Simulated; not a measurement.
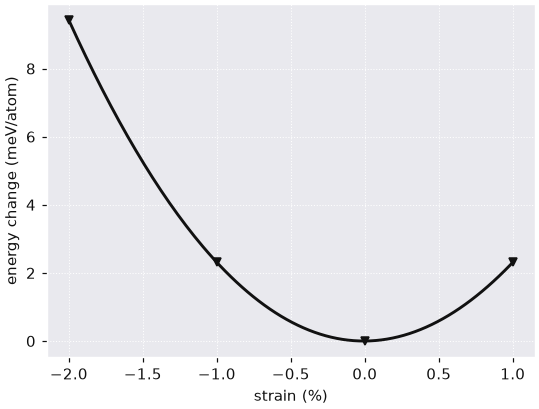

The figure shows the energy change against strain.

Method: energy, stress and cell of a relaxed crystal along a series of strains, atoms and what the cell freedom names relaxed within the symmetry; stress is positive in compression; plane waves with PAW datasets, Γ-centred k mesh; energies extrapolated to zero smearing. Level: PBE, no spin polarisation.

Question: For which of these solids was it computed?
A. PtSeS, P3m1 (No. 156), 24.4 Å³/atom, strain kind biaxial ab
B. Au, Im-3m (No. 229), 18.0 Å³/atom, strain kind uniaxial a
C. Mg, Im-3m (No. 229), 22.9 Å³/atom, strain kind clamped c

Answer: A, PtSeS: energy change from 0.00 meV/atom to 9.42 meV/atom. The others give: Au, energy change from −2.45 meV/atom to 0.00 meV/atom; Mg, energy change from 0.00 meV/atom to 5.92 meV/atom.

For Au, limits of the calculation: given cell holds a small stress on this mesh; given cell is unstable to this strain.

For PtSeS, limits of the calculation: odd k mesh can miss points on the zone edge; weakly bound, no dispersion correction.

Wall time of the runs with 2 to 3 atoms in the input: PBE single point (9 runs), 5.9 to 16 s each; PBE cell relaxation (9 runs), 2.1 to 2.7 min each. They ran on one thread of Arm Neoverse N1 (where recorded). Each time covers all that its run computed. Some hosts were shared, and the program was a development build.
